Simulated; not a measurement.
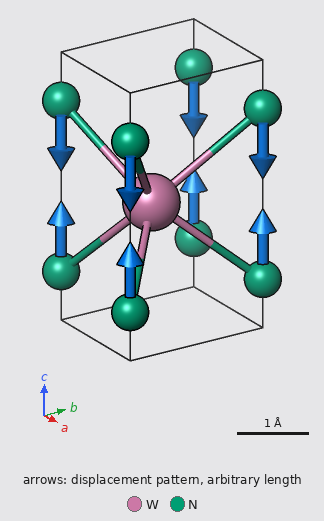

Lattice vibrations of crystalline WN2, at the zone centre. The optical levels lie at 546 (×2), 624 (×2), 728, 1044 cm⁻¹. One mode is drawn. The blue arrows give the relative displacements of the atoms. The picture is a ball-and-stick view of the cell of the calculation, seen slightly off an axis.

Computed with DFT PBE, scalar-relativistic, plane waves, PAW. (plane-wave cutoff 420 eV; k-point mesh 12 × 12 × 8; occupations fixed; no spin polarisation)

Frequencies are those without the non-analytic (LO–TO) term.

Which of these frequencies is the drawn mode's?

The level at 1044 cm⁻¹. This is the A₁′ mode, the highest optical level, Raman-active by symmetry. The W atoms stay at rest; all motion is along c; atoms of one kind move against one another, with no net shift of their sublattice; of the bonds it mainly stretches N–N.

A run of the PBE phonon calculation behind this took 16 min of wall time on one thread of Intel Xeon at 2.5 GHz (Skylake/Cascade Lake), with a peak memory of 0.99 GiB. The host was shared, so the time is rough. The program was a development build.
